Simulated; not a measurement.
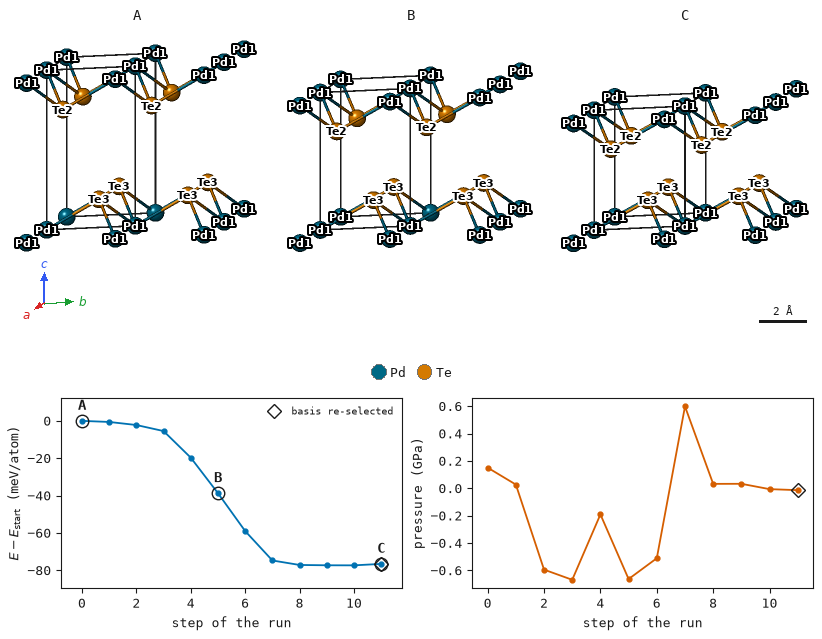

Frames of a relaxation of solid Te$_{2}$Pd (a generated structure, set up in P-3m1), marked on the history of the run. Style: ball-and-stick. Shown: the cell of the calculation, repeated 2 × 2 × 1 with one cell outlined, slightly off an axis.

Case: Pt → Pd, Se → Te on all its sites, cell and atoms relaxed.

Level of theory: DFT PBE, scalar-relativistic, plane waves, PAW. Settings: plane-wave cutoff 420 eV; k-point mesh 12 × 12 × 6; occupations gaussian; smearing width 0.01 eV; no spin polarisation; cell and atoms relaxed; force threshold 0.01 eV/Å; at most 60 steps.

> What happens along the run?

The largest moves relative to the cell, 0.32 Å, are those of Te2 and Te3. Te3 goes along +c. Pd stays in place. The volume changes by −21.3 %, with a = b 4.009 → 4.103 Å (+2.3 %), c 6.947 → 5.217 Å (−24.9 %). Among the contacts that change: Te2–Te3 4.756 → 3.431 Å, Pd1–Te2 2.703 → 2.735 Å. The space group stays P-3m1 (No. 164). After 10 accepted moves (11 points after the start) the energy has fallen by 76.5 meV per atom. The largest force component goes from 0.035 to 0.0051 eV/Å. Pressure: 0.15 GPa at the start and −0.01 GPa at the end. At 1 point the geometry stayed and the basis and grid were re-selected for the new cell (energy shift of 0.8 meV per atom at most each time). From step 0 to 5: Te atoms move most (0.17 Å), volume −11.6 %, energy −38.7 meV per atom. From step 5 to 11: Te atoms move most (0.17 Å), volume −11.0 %, energy −37.8 meV per atom.

```tsv
step	E − E(0), meV/atom	largest force component, eV/Å	pressure, GPa	volume, Å³/atom	note
0	0.00	0.0351	0.15	32.232	
1	-0.58	0.1297	0.03	32.642	
2	-2.22	0.0399	-0.59	32.334	
3	-5.46	0.0405	-0.67	31.504	
4	-19.70	0.0644	-0.19	29.629	
5	-38.72	0.0959	-0.66	28.483	
6	-58.98	0.1495	-0.51	27.138	
7	-74.72	0.1576	0.60	25.563	
8	-77.12	0.0595	0.03	25.407	
9	-77.29	0.0229	0.03	25.271	
10	-77.33	0.0053	-0.01	25.352	
11	-76.55	0.0051	-0.01	25.352	same geometry, new basis
```

The PBE cell relaxation behind this (3 atoms in its input) took 1.7 min of wall time on one thread of Intel Xeon 6975P-C (Granite Rapids), with a peak memory of 0.56 GiB. The command was `dft run input.yaml --threads 1 --pin off --max-ram 2560MiB --backend cpu --events-out ev --progress --plain --runs-dir out`. The host was shared, so the time is rough. The program was a development build.
